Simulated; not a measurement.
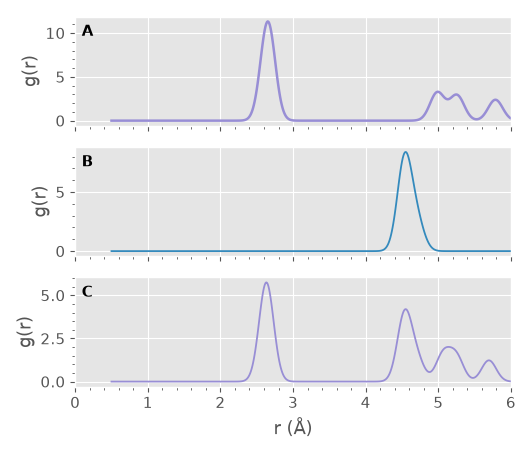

Calculated partial radial distribution functions of SrAl2H2, each distance broadened by a Gaussian of σ = 0.10 Å. It is based on the end point of a relaxation with DFT PBE, scalar-relativistic, plane waves, PAW.

Space group P-3m1 (No. 164). a = 4.536 Å, b = 4.536 Å, c = 4.707 Å, α = 90.00°, β = 90.00°, γ = 120.00°
```json
{"atom": "Sr", "site": "1a", "symmetry": "-3m.", "x": "0.0000", "y": "0.0000", "z": "0.0000"}
{"atom": "Al", "site": "2d", "symmetry": "3m.", "x": "0.3333", "y": "0.6667", "z": "0.4617"}
{"atom": "H", "site": "2d", "symmetry": "3m.", "x": "0.3333", "y": "0.6667", "z": "0.0965"}
```

Assign each lettered curve to its atom pair.

panel A is Sr–H (first distance 2.66 Å); panel B is Sr–Sr (first distance 4.54 Å); panel C is Al–Al (first distance 2.64 Å).

Give the first two coordination shells of each pair (distances closer than 0.12 Å counted as one shell; neighbours averaged over all atoms of the first element).

| pair | first shell (Å) | neighbours in it | second shell (Å) | neighbours in the second |
| --- | --- | --- | --- | --- |
| Sr–H | 2.66 | 6 H per Sr | 4.99 | 6 |
| Sr–Sr | 4.54 | 6 Sr per Sr | 4.71 | 2 |
| Al–Al | 2.64 | 3 Al per Al | 4.54 | 6 |

Time and hardware: a run of the PBE cell relaxation behind this (5 atoms in its input) needed 2.4 min (wall time) on one thread of Intel Xeon at 2.5 GHz (Skylake/Cascade Lake), with a peak memory of 0.47 GiB. The command was `dft run input.yaml --threads 1 --pin off --max-ram 2560MiB --backend cpu --events-out ev --progress --plain --runs-dir out`. The host was shared with other jobs. The program was a development build.
